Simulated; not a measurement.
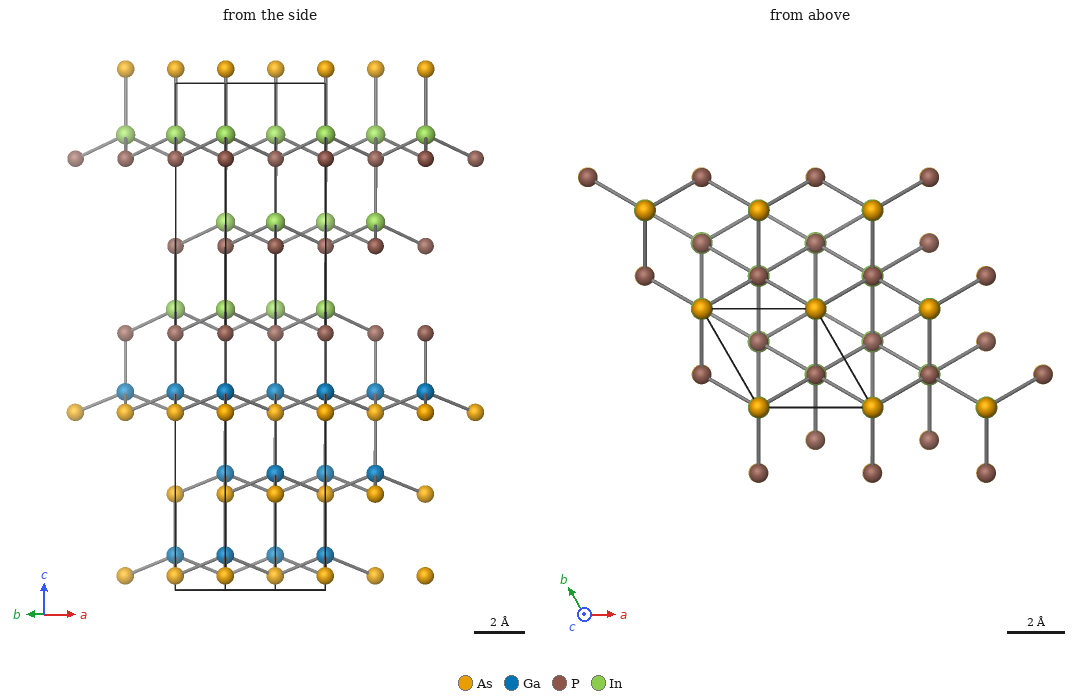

A ball-and-stick picture of a periodic stack of two materials, seen from the side and from above; the box is the simulation cell in a reduced setting, and 2×2 cells are drawn in the plane (a layer on the cell's face shows at both ends).

Identify both sides of the interface and their planes.

Answer. GaAs (1 1 1) (F-43m, 6 atoms) and InP (1 1 1) (F-43m, 6 atoms).

Give the in-plane cell and the period of the stack.

Answer. The in-plane vectors are 4.01 and 4.01 Å long, those of GaAs, to which InP is strained; the stack repeats after 20.3 Å.

The atoms and the stacking vector were relaxed with DFT r2SCAN, scalar-relativistic, plane waves, PAW, the in-plane cell held. The two parents, named as they started, are listed structures, not always the stable forms, and thin layers can change their stacking on relaxation.

Run time: the r2SCAN cell relaxation behind this (12 atoms in its input) took 5.3 min of wall time on 2 threads of AMD EPYC 7R43 (Zen 3), with a peak memory of 1.5 GiB. The host was shared, and the program was a development build.
